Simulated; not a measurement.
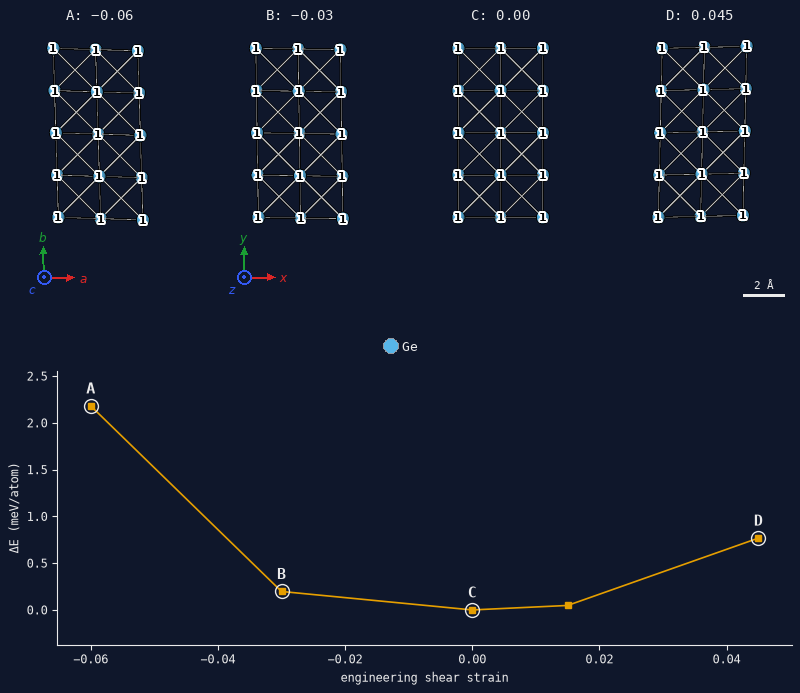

Energy scan for a crystal of Ge (Fm-3m), in which the cell is strained in shear in the xy plane, with the atoms kept at their fractional coordinates. x, y and z are the Cartesian axes of the input. The lettered frames are marked on the plot. A ball-and-stick model of the conventional cell (4 times the calculation's cell), repeated 1 × 2 × 2 with one cell outlined, seen along the c axis. Lengths and directions refer to the drawn axes.

All numbers below come from DFT LDA, scalar-relativistic, plane waves, PAW. Settings: plane-wave cutoff 420 eV; k-point mesh 20 × 20 × 20; occupations gaussian; smearing width 0.15 eV; no spin polarisation. Energies (free energies at the smearing named) are counted from the cell as listed in its source, which wasn't relaxed.

> Read off the main features of the energy profile.

The lowest computed point lies at the strain 0.00 (0.00 meV/atom). The end points stand at 2.18 meV/atom (−0.06) and 0.77 meV/atom (0.045). The unrelaxed reference is under a pressure of −1.3 GPa. The distortion takes the space group from Fm-3m to Immm. At the strain −0.06 the cell of the drawing goes a 4.197 → 4.199 Å, b 4.197 → 4.199 Å, γ 90.0° → 93.4°.

The computed points:

| engineering shear strain | ΔE (meV/atom) |
| --- | --- |
| −0.060 | 2.18 |
| −0.030 | 0.20 |
| 0.000 | 0.00 |
| 0.015 | 0.05 |
| 0.045 | 0.77 |

Cost: 5 of the runs behind this (LDA single point) needed 5.1 to 21 s of wall time each (median 20 s), on one thread (processor not recorded). Launch command: `dft run input.yaml --threads 1 --pin off --max-ram 1228MiB --backend cpu --events-out ev --progress --plain --runs-dir out`. The program was a development build.
